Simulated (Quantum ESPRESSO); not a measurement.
## Cr: geometry relaxation (part 3 of 3)

The same run, continued: Cr (Cmcm, 2 atoms in the cell); Kohn-Sham DFT of a periodic cell, PBEsol, GBRV 1.5 PBEsol, spin-polarised (Quantum ESPRESSO 7.5); cutoff 612.26 eV, 6×6×3 k-mesh, fermi-dirac of 0.05 eV, collinear spins. The structure derives from a Materials Project entry.

Geometry of the input (Å; fractional positions):
```
1.1241  -2.4670  0.0000
1.1241  2.4670  0.0000
0.0000  0.0000  4.0643
Cr 0.8705  0.1295  0.7500
Cr 0.1295  0.8705  0.2500
```

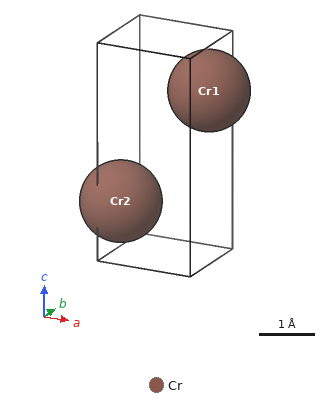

Fig. 1: The geometry at step 3 of the log (spheres-only view of the reduced cell, seen slightly off an axis; atoms are numbered from 1 in the order of the input).

What the program printed, continued:
```
          k = 0.6029 0.0916 0.2223 (   772 PWs)   bands (ev):

   -51.2947 -51.2447 -23.7194 -23.6643 -22.9201 -22.8852 -22.6299 -22.5279
    15.7401  16.2136  17.3968  17.5577  18.9684  19.9270  20.1869  21.0027
    21.6505  23.1602  25.2235  26.8654  31.2284  32.2962  33.2816  35.6999

          k =-0.4020-0.3663 0.0000 (   772 PWs)   bands (ev):

   -51.3679 -51.2795 -23.4361 -23.2847 -22.9747 -22.9365 -22.7582 -22.5804
    15.9792  16.3957  16.4396  18.2492  18.9161  19.8563  20.3675  21.4687
    21.8859  21.9059  23.2095  30.0100  30.4076  31.1368  32.7770  37.1509

          k =-0.4020-0.3663 0.2223 (   771 PWs)   bands (ev):

   -51.3458 -51.3016 -23.4325 -23.3484 -23.0389 -22.9349 -22.6721 -22.5401
    15.9016  16.4080  17.1532  18.0973  18.4655  20.0645  20.4190  21.0639
    21.8601  22.0171  23.7638  26.4149  31.5749  32.5969  34.1003  34.6802

          k =-0.2010-0.2747 0.0000 (   780 PWs)   bands (ev):

   -51.5244 -51.3816 -23.1921 -22.9915 -22.8702 -22.6582 -22.5782 -22.5494
    14.3978  16.7379  17.4527  17.6902  18.4197  18.8823  20.4820  20.6942
    21.2924  21.7325  22.0753  27.5517  29.7060  31.5258  37.5420  37.6430

          k =-0.2010-0.2747 0.2223 (   783 PWs)   bands (ev):

   -51.4889 -51.4175 -23.2053 -23.0312 -22.7777 -22.6657 -22.6128 -22.5472
    15.1241  16.7321  17.2439  17.7307  18.2485  18.6587  20.3323  20.7776
    21.3351  21.7065  22.2612  24.1890  32.5464  34.8402  35.0973  38.5929

          k = 0.0000-0.1832 0.0000 (   788 PWs)   bands (ev):

   -51.6220 -51.4339 -23.3511 -22.9450 -22.7271 -22.5004 -22.3179 -22.2386
    12.7428  15.9573  17.1196  17.8764  18.5802  19.2846  20.3340  21.2106
    21.3016  21.4985  22.3578  24.7346  29.6266  32.9101  38.7907  41.1038

          k = 0.0000-0.1832 0.2223 (   791 PWs)   bands (ev):

   -51.5754 -51.4814 -23.2147 -22.9141 -22.8125 -22.5905 -22.2981 -22.2584
    13.7758  15.7939  17.4148  17.4653  18.0705  18.5930  20.6620  20.8479
    21.0927  22.0211  22.4512  22.6518  33.4804  34.4455  36.6081  40.2649

          k = 0.8039 0.0000 0.0000 (   770 PWs)   bands (ev):

   -51.3388 -51.2931 -23.4290 -23.2920 -22.9652 -22.8731 -22.8530 -22.6698
    16.4198  16.5062  16.8021  18.0039  18.4697  19.6021  20.4636  21.4956
    21.8647  22.0263  26.0876  26.3871  30.3149  33.7691  34.0838  34.7098

          k = 0.8039 0.0000 0.2223 (   772 PWs)   bands (ev):

   -51.3272 -51.3044 -23.3980 -23.3551 -23.0861 -23.0449 -22.6262 -22.5649
    16.5602  16.8258  17.1866  17.3683  18.7966  18.9626  20.5834  20.7671
    22.0299  22.1402  26.9791  27.3680  29.4813  30.4457  32.7516  34.0457

          k =-0.2010-0.4579 0.0000 (   775 PWs)   bands (ev):

   -51.4565 -51.4034 -23.1211 -23.0330 -22.9721 -22.7333 -22.7246 -22.5849
    16.2064  16.9462  17.0531  17.1689  18.0814  18.9373  20.1063  21.3991
    21.8929  22.2366  23.4004  26.4095  30.8040  31.5356  34.3005  35.0620

          k =-0.2010-0.4579 0.2223 (   771 PWs)   bands (ev):

   -51.4431 -51.4166 -23.2836 -23.2309 -22.7509 -22.6894 -22.6229 -22.5808
    16.0229  16.4225  17.4121  18.0171  18.2400  18.3382  20.5158  21.2602
    21.9587  22.2030  23.5259  25.1785  29.1799  31.0349  36.4057  37.3703

          k =-0.0000-0.3663 0.0000 (   776 PWs)   bands (ev):

   -51.5520 -51.4430 -23.1481 -23.1255 -22.9875 -22.6557 -22.3668 -22.2382
    14.6614  16.3119  17.2446  17.4928  17.9623  18.3167  20.7773  21.5086
    21.8314  22.2123  22.6582  27.6017  28.0844  30.4726  35.3759  36.6894

          k =-0.0000-0.3663 0.2223 (   779 PWs)   bands (ev):

   -51.5248 -51.4703 -23.3194 -23.1938 -22.7890 -22.6073 -22.3348 -22.2705
    15.0134  16.0981  16.9088  17.5010  18.2377  18.6834  21.0602  21.6133
    21.7456  22.0813  22.5113  23.8804  30.0077  32.4196  34.5771  39.1366

          k =-1.2059 0.0000 0.0000 (   758 PWs)   bands (ev):

   -51.4838 -51.4808 -23.2030 -23.1271 -22.8965 -22.8834 -22.3881 -22.2410
    15.8240  16.2314  17.0112  17.3563  18.0031  18.3178  20.6097  22.1186
    22.5979  22.7597  23.6633  23.9566  31.4131  31.8134  32.0015  33.0704

          k =-1.2059 0.0000 0.2223 (   758 PWs)   bands (ev):

   -51.4828 -51.4813 -23.3716 -23.3437 -22.6982 -22.6815 -22.3516 -22.2780
    15.4696  15.6241  16.7549  17.3617  19.2895  19.6999  21.0759  22.1021
    22.2768  22.4791  22.7293  23.0271  29.3097  29.3625  36.2493  36.7384

 ------ SPIN DOWN ----------

          k = 0.0000 0.0000 0.0000 (   797 PWs)   bands (ev):

   -51.6515 -51.4347 -23.4282 -22.8492 -22.5988 -22.4470 -22.2829 -22.2493
    11.9502  15.3956  17.4926  17.8309  19.0287  19.9555  20.7708  21.0728
    21.1479  21.6069  22.0283  22.4852  29.7753  35.7717  40.2511  42.6784

          k = 0.0000 0.0000 0.2223 (   782 PWs)   bands (ev):

   -51.5979 -51.4896 -23.1910 -22.7924 -22.6948 -22.6612 -22.2744 -22.2576
    13.0933  15.1420  17.5874  17.7620  18.9034  19.1437  19.8649  20.6925
    20.7689  21.5399  22.1611  22.3347  33.4862  37.0991  39.2677  40.4534

          k = 0.2010 0.0916 0.0000 (   786 PWs)   bands (ev):

   -51.5731 -51.3788 -23.3267 -22.8573 -22.6892 -22.6099 -22.5723 -22.4508
    13.0683  16.1250  18.2144  18.3587  18.8858  19.1480  19.8498  20.4483
    20.6778  20.7906  22.4074  25.1113  29.8148  36.2825  39.8056  40.4802

          k = 0.2010 0.0916 0.2223 (   786 PWs)   bands (ev):

   -51.5250 -51.4278 -23.1454 -22.8111 -22.7622 -22.6330 -22.6111 -22.5544
    14.0737  15.9406  17.9337  18.3194  18.6933  19.1040  19.7711  20.2715
    20.3386  21.6294  21.7463  22.9655  34.0552  37.4455  38.9055  40.4907

          k = 0.4020 0.1832 0.0000 (   778 PWs)   bands (ev):

   -51.4086 -51.2699 -23.4032 -23.2854 -23.0996 -22.8434 -22.6380 -22.4800
    15.3235  16.4724  16.5212  18.6674  18.7599  19.6818  19.9212  21.0805
    21.4646  21.8695  22.2420  28.9691  29.9613  33.3744  35.1508  38.5694

          k = 0.4020 0.1832 0.2223 (   779 PWs)   bands (ev):

   -51.3741 -51.3048 -23.4139 -23.3421 -22.9540 -22.8259 -22.6753 -22.5409
    15.4895  16.1637  17.3048  18.0638  19.3113  19.7590  20.5815  21.0480
    21.1672  21.6839  22.0811  24.6599  34.0354  34.6987  36.2895  37.4858

          k =-0.6029-0.2747 0.0000 (   768 PWs)   bands (ev):

   -51.3196 -51.2198 -23.7544 -23.6110 -22.9615 -22.8433 -22.6571 -22.5180
    15.8584  15.9216  16.0130  18.3041  19.6625  19.8766  20.2877  21.8766
    22.1267  22.1885  24.6184  27.7576  31.7282  32.2611  34.0840  35.7970

          k =-0.6029-0.2747 0.2223 (   760 PWs)   bands (ev):

   -51.2947 -51.2448 -23.7431 -23.6645 -22.9007 -22.8714 -22.6285 -22.5360
    15.3601  15.8669  17.3362  17.5627  19.4171  19.9616  21.4429  21.5004
    22.2915  23.0670  23.2260  26.3098  31.2338  31.4598  34.6214  37.4229

          k = 0.4020 0.0000 0.0000 (   769 PWs)   bands (ev):

   -51.4260 -51.2680 -23.3559 -23.3023 -23.1489 -22.7924 -22.5975 -22.4429
    15.1706  16.6693  17.1499  17.7666  18.7965  19.1224  19.6423  20.8296
    21.4558  21.7189  22.5302  28.1794  30.1832  35.2249  35.4183  39.9753

          k = 0.4020 0.0000 0.2223 (   776 PWs)   bands (ev):

   -51.3868 -51.3078 -23.3578 -23.3575 -22.9446 -22.7915 -22.6351 -22.5592
    15.5549  16.2492  17.6941  17.9146  18.9998  19.3236  19.7685  20.8034
    21.2268  21.7141  22.3217  24.1370  35.2752  36.0374  36.4269  38.0320

          k = 0.6029 0.0916 0.0000 (   770 PWs)   bands (ev):

   -51.3197 -51.2197 -23.7342 -23.6165 -22.9619 -22.8387 -22.6788 -22.5176
    15.9543  16.3656  16.5396  18.2044  18.3553  19.7816  19.7947  21.3701
    22.1515  23.0236  24.9457  28.8662  31.6435  31.9561  32.6784  36.3613

          k = 0.6029 0.0916 0.2223 (   772 PWs)   bands (ev):

   -51.2947 -51.2447 -23.7194 -23.6643 -22.9201 -22.8852 -22.6299 -22.5279
    15.7401  16.2136  17.3967  17.5577  18.9684  19.9270  20.1869  21.0027
    21.6505  23.1602  25.2234  26.8654  31.2284  32.2962  33.2816  35.6999

          k =-0.4020-0.3663 0.0000 (   772 PWs)   bands (ev):

   -51.3679 -51.2795 -23.4361 -23.2847 -22.9747 -22.9365 -22.7582 -22.5804
    15.9792  16.3957  16.4396  18.2492  18.9161  19.8563  20.3675  21.4687
    21.8859  21.9059  23.2095  30.0100  30.4076  31.1368  32.7770  37.1509

          k =-0.4020-0.3663 0.2223 (   771 PWs)   bands (ev):

   -51.3458 -51.3016 -23.4325 -23.3484 -23.0390 -22.9349 -22.6721 -22.5401
    15.9016  16.4080  17.1532  18.0973  18.4655  20.0645  20.4190  21.0639
    21.8601  22.0171  23.7638  26.4148  31.5749  32.5969  34.1003  34.6802

          k =-0.2010-0.2747 0.0000 (   780 PWs)   bands (ev):

   -51.5244 -51.3816 -23.1921 -22.9915 -22.8702 -22.6582 -22.5782 -22.5494
    14.3978  16.7379  17.4527  17.6901  18.4197  18.8823  20.4819  20.6942
    21.2924  21.7325  22.0753  27.5517  29.7060  31.5258  37.5420  37.6430

          k =-0.2010-0.2747 0.2223 (   783 PWs)   bands (ev):

   -51.4889 -51.4175 -23.2053 -23.0312 -22.7777 -22.6657 -22.6128 -22.5472
    15.1241  16.7321  17.2439  17.7307  18.2485  18.6587  20.3323  20.7776
    21.3351  21.7065  22.2612  24.1890  32.5464  34.8402  35.0973  38.5929

          k = 0.0000-0.1832 0.0000 (   788 PWs)   bands (ev):

   -51.6220 -51.4339 -23.3511 -22.9450 -22.7271 -22.5004 -22.3179 -22.2386
    12.7428  15.9573  17.1196  17.8764  18.5801  19.2846  20.3340  21.2106
    21.3016  21.4985  22.3578  24.7346  29.6266  32.9101  38.7907  41.1038

          k = 0.0000-0.1832 0.2223 (   791 PWs)   bands (ev):

   -51.5754 -51.4814 -23.2147 -22.9141 -22.8125 -22.5906 -22.2981 -22.2584
    13.7758  15.7939  17.4148  17.4653  18.0705  18.5930  20.6620  20.8479
    21.0927  22.0211  22.4512  22.6518  33.4804  34.4455  36.6081  40.2649

          k = 0.8039 0.0000 0.0000 (   770 PWs)   bands (ev):

   -51.3388 -51.2931 -23.4290 -23.2920 -22.9652 -22.8731 -22.8530 -22.6698
    16.4198  16.5062  16.8021  18.0039  18.4697  19.6021  20.4636  21.4956
    21.8647  22.0263  26.0876  26.3871  30.3149  33.7691  34.0838  34.7098

          k = 0.8039 0.0000 0.2223 (   772 PWs)   bands (ev):

   -51.3272 -51.3044 -23.3980 -23.3552 -23.0861 -23.0449 -22.6262 -22.5649
    16.5602  16.8258  17.1866  17.3683  18.7966  18.9626  20.5834  20.7671
    22.0299  22.1402  26.9791  27.3680  29.4813  30.4457  32.7516  34.0457

          k =-0.2010-0.4579 0.0000 (   775 PWs)   bands (ev):

   -51.4565 -51.4034 -23.1211 -23.0330 -22.9721 -22.7333 -22.7246 -22.5849
    16.2064  16.9462  17.0531  17.1689  18.0814  18.9373  20.1063  21.3991
    21.8929  22.2366  23.4004  26.4095  30.8040  31.5356  34.3005  35.0620

          k =-0.2010-0.4579 0.2223 (   771 PWs)   bands (ev):

   -51.4431 -51.4166 -23.2836 -23.2309 -22.7509 -22.6894 -22.6229 -22.5808
    16.0229  16.4225  17.4121  18.0171  18.2400  18.3382  20.5158  21.2602
    21.9587  22.2030  23.5259  25.1785  29.1799  31.0349  36.4057  37.3703

          k =-0.0000-0.3663 0.0000 (   776 PWs)   bands (ev):

   -51.5520 -51.4430 -23.1481 -23.1255 -22.9875 -22.6558 -22.3668 -22.2382
    14.6614  16.3119  17.2446  17.4928  17.9623  18.3167  20.7773  21.5086
    21.8314  22.2123  22.6582  27.6017  28.0844  30.4726  35.3759  36.6894

          k =-0.0000-0.3663 0.2223 (   779 PWs)   bands (ev):

   -51.5248 -51.4703 -23.3194 -23.1939 -22.7890 -22.6073 -22.3348 -22.2705
    15.0134  16.0981  16.9088  17.5010  18.2377  18.6834  21.0602  21.6133
    21.7456  22.0813  22.5113  23.8804  30.0077  32.4196  34.5771  39.1366

          k =-1.2059 0.0000 0.0000 (   758 PWs)   bands (ev):

   -51.4838 -51.4808 -23.2030 -23.1271 -22.8965 -22.8834 -22.3881 -22.2410
    15.8240  16.2314  17.0112  17.3563  18.0031  18.3178  20.6097  22.1186
    22.5979  22.7597  23.6633  23.9566  31.4131  31.8134  32.0015  33.0704

          k =-1.2059 0.0000 0.2223 (   758 PWs)   bands (ev):

   -51.4828 -51.4813 -23.3716 -23.3437 -22.6982 -22.6815 -22.3516 -22.2780
    15.4696  15.6241  16.7549  17.3617  19.2895  19.6999  21.0759  22.1021
    22.2768  22.4791  22.7293  23.0271  29.3097  29.3625  36.2493  36.7384

     the Fermi energy is    19.8819 ev

!    total energy              =    -350.73525379 Ry
     estimated scf accuracy    <          1.1E-12 Ry
     smearing contrib. (-TS)   =      -0.00197185 Ry
     internal energy E=F+TS    =    -350.73328194 Ry

     The total energy is F=E-TS. E is the sum of the following terms:
     one-electron contribution =    -112.95266404 Ry
     hartree contribution      =      73.06251808 Ry
     xc contribution           =     -44.53507149 Ry
     ewald contribution        =    -266.30806448 Ry

     total magnetization       =    -0.00 Bohr mag/cell
     absolute magnetization    =     0.00 Bohr mag/cell

     convergence has been achieved in   7 iterations

     negative rho (up, down):  1.183E-03 1.183E-03

     Forces acting on atoms (cartesian axes, Ry/au):

     atom    1 type  1   force =    -0.00000000    0.00005793    0.00000000
     atom    2 type  1   force =     0.00000000   -0.00005793    0.00000000

     Total force =     0.000082     Total SCF correction =     0.000003

     Computing stress (Cartesian axis) and pressure

     negative rho (up, down):  1.183E-03 1.183E-03
          total   stress  (Ry/bohr**3)                   (kbar)     P=       25.77
   0.00022190  -0.00000000   0.00000000           32.64       -0.00        0.00
  -0.00000000  -0.00004639   0.00000000           -0.00       -6.82        0.00
   0.00000000   0.00000000   0.00035010            0.00        0.00       51.50

     Energy error            =      1.2E-06 Ry
     Gradient error          =      5.8E-05 Ry/Bohr

     bfgs converged in   7 scf cycles and   6 bfgs steps
     (criteria: energy <  1.0E-05 Ry, force <  4.0E-04 Ry/Bohr)

     End of BFGS Geometry Optimization

     Final energy             =    -350.7352537923 Ry

     File ./tmp/pwscf.bfgs deleted, as requested
Begin final coordinates

ATOMIC_POSITIONS (bohr)
Cr               2.1242590795       -3.3909734271        5.7603256380
Cr               2.1242590795        3.3909734271        1.9201085460
End final coordinates

=------------------------------------------------------------------------------=
   JOB DONE.
=------------------------------------------------------------------------------=
```

Trajectory as extended XYZ (Å, eV, eV/Å), 7 frames, from step=0 to step=6:
```
2
Lattice="1.1241 -2.4670 0.0000 1.1241 2.4670 0.0000 0.0000 0.0000 4.0643" Properties=species:S:1:pos:R:3:forces:R:3 step=0 energy=-4771.99047
Cr    1.1241   -1.8282    3.0482    0.0000   0.1745   0.0000
Cr    1.1241    1.8282    1.0161    0.0000  -0.1745   0.0000
2
Lattice="1.1241 -2.4670 0.0000 1.1241 2.4670 0.0000 0.0000 0.0000 4.0643" Properties=species:S:1:pos:R:3:forces:R:3 step=1 energy=-4771.99164
Cr    1.1241   -1.8246    3.0482    0.0000   0.1512   0.0000
Cr    1.1241    1.8246    1.0161    0.0000  -0.1512   0.0000
2
Lattice="1.1241 -2.4670 0.0000 1.1241 2.4670 0.0000 0.0000 0.0000 4.0643" Properties=species:S:1:pos:R:3:forces:R:3 step=2 energy=-4771.99274
Cr    1.1241   -1.8207    3.0482    0.0000   0.1284   0.0000
Cr    1.1241    1.8207    1.0161    0.0000  -0.1284   0.0000
2
Lattice="1.1241 -2.4670 0.0000 1.1241 2.4670 0.0000 0.0000 0.0000 4.0643" Properties=species:S:1:pos:R:3:forces:R:3 step=3 energy=-4771.99409
Cr    1.1241   -1.8148    3.0482    0.0000   0.0989   0.0000
Cr    1.1241    1.8148    1.0161    0.0000  -0.0989   0.0000
2
Lattice="1.1241 -2.4670 0.0000 1.1241 2.4670 0.0000 0.0000 0.0000 4.0643" Properties=species:S:1:pos:R:3:forces:R:3 step=4 energy=-4771.99550
Cr    1.1241   -1.8059    3.0482    0.0000   0.0598   0.0000
Cr    1.1241    1.8059    1.0161    0.0000  -0.0598   0.0000
2
Lattice="1.1241 -2.4670 0.0000 1.1241 2.4670 0.0000 0.0000 0.0000 4.0643" Properties=species:S:1:pos:R:3:forces:R:3 step=5 energy=-4771.99622
Cr    1.1241   -1.7925    3.0482    0.0000  -0.0099   0.0000
Cr    1.1241    1.7925    1.0161    0.0000   0.0099   0.0000
2
Lattice="1.1241 -2.4670 0.0000 1.1241 2.4670 0.0000 0.0000 0.0000 4.0643" Properties=species:S:1:pos:R:3:forces:R:3 step=6 energy=-4771.99623
Cr    1.1241   -1.7944    3.0482    0.0000   0.0015   0.0000
Cr    1.1241    1.7944    1.0161    0.0000  -0.0015   0.0000
```

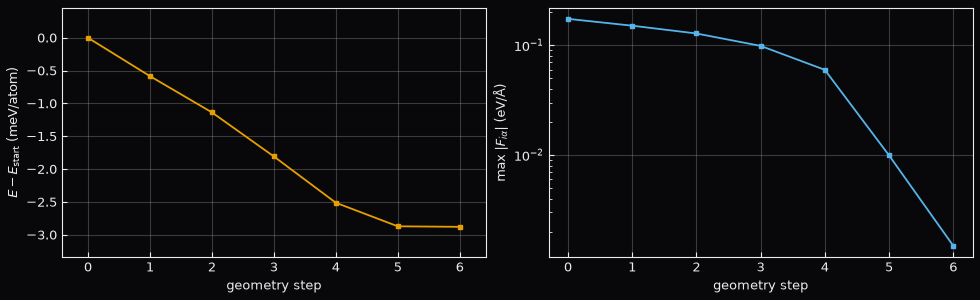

Fig. 2: Progress of the relaxation, step by step (steps are counted from 0).

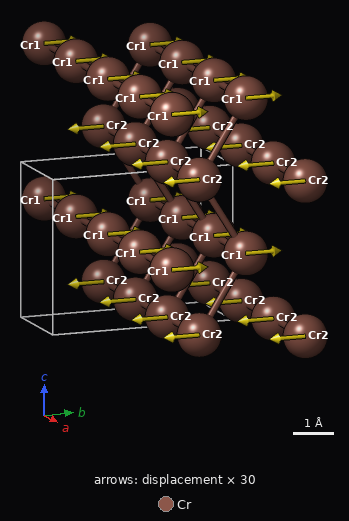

Fig. 3: The starting structure with the displacements as yellow arrows, magnified 30 times (ball-and-stick view of the cell 2 times as large as that of the calculation, set on its symmetry axes, repeated 4 × 1 × 2, seen slightly off an axis). Over 6 geometry steps the energy falls by 2.9 meV per atom. The largest force component goes from 0.17 to 0.0015 eV/Å. The largest moves, 0.034 Å, are those of Cr1 and Cr2. The lattice vectors keep their values. Distances before and after: Cr1–Cr2 2.400 → 2.437 Å. Among the angles that change: Cr2–Cr1–Cr2 115.7° → 113.0°. The space group stays Cmcm (No. 63). (Atoms are counted from 1 in the order of the input.)

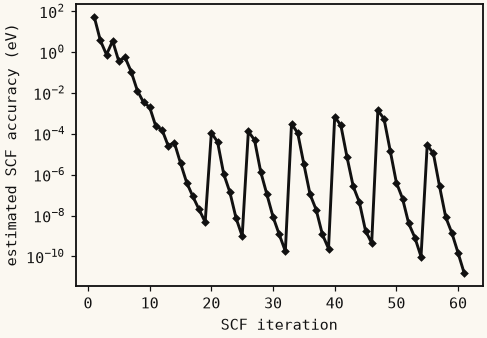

Fig. 4: Convergence of the self-consistent field: estimated SCF accuracy against the iteration. The field takes 61 iterations in all.

The PBEsol relaxation behind this (2 atoms in its input) took 64 s on 2 MPI ranks of Arm Neoverse V1. Command: `OMP_NUM_THREADS=1 mpirun -n 2 pw.x -nk 2 -in pw.in > pw.out`. The host was shared, so the time is rough.
